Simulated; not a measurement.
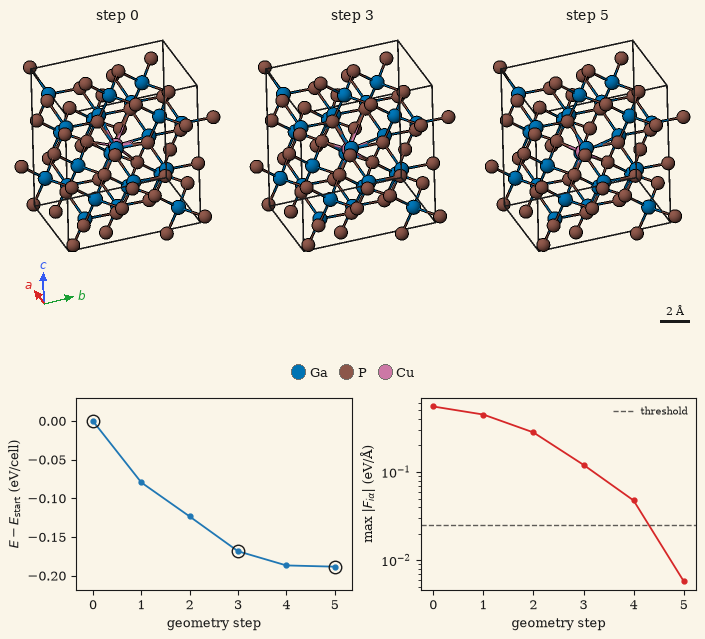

Frames of a relaxation of a defect cell of composition Ga24CuP24, marked on the history of the run. The picture is a ball-and-stick view of the cell of the calculation (origin shifted), seen from a free direction.

Case: Cu interstitial, charge +0, atoms relaxed at the host's cell.

The calculation used an electronic-structure code, DFT PBE, scalar-relativistic, plane waves, PAW. (plane-wave cutoff 420 eV; k-point mesh 2 × 2 × 2; occupations gaussian; smearing width 0.01 eV; mesh shifted by (0.5, 0.5, 0.5); collinear spin; atoms relaxed in a fixed cell; force threshold 0.025 eV/Å; at most 45 steps)

### Describe the path.

Over 5 geometry steps the energy falls by 0.188 eV per cell of the calculation. Largest force component: 0.55 eV/Å at the start, 0.0058 eV/Å at the end. The Cu atom moves most: 0.57 Å along [−1 −1 −1]. By element the largest moves are Cu 0.57 Å, Ga 0.06 Å, P 0.03 Å. The cell stays as it was. Near-neighbour distances that change, for instance: Cu–P 2.969 → 3.394 Å, Cu–Ga 2.515 → 2.824 Å, Cu–P 2.566 → 2.372 Å, Ga–P 2.381 → 2.426 Å. Bond angles that change, for instance: Ga–Cu–Ga 101.0° → 86.3°, P–Cu–P 98.3° → 112.2°, P–Ga–Cu 172.8° → 161.2°. The run took 3.8 min on 4 threads of Intel(R) Xeon(R) 6975P-C (Granite Rapids), with other jobs on the host, peak memory 5.1 GiB. From step 0 to 3: the Cu atom moves most (0.33 Å), energy −0.168 eV per cell of the calculation. From step 3 to 5: the Cu atom moves most (0.24 Å), energy −19.9 meV per cell of the calculation.

```json
{"step": "0", "E − E(0), meV/atom": "0.00", "largest force component, eV/Å": "0.5503"}
{"step": "1", "E − E(0), meV/atom": "-1.62", "largest force component, eV/Å": "0.4462"}
{"step": "2", "E − E(0), meV/atom": "-2.52", "largest force component, eV/Å": "0.2801"}
{"step": "3", "E − E(0), meV/atom": "-3.43", "largest force component, eV/Å": "0.1204"}
{"step": "4", "E − E(0), meV/atom": "-3.81", "largest force component, eV/Å": "0.0476"}
{"step": "5", "E − E(0), meV/atom": "-3.84", "largest force component, eV/Å": "0.0058"}
```
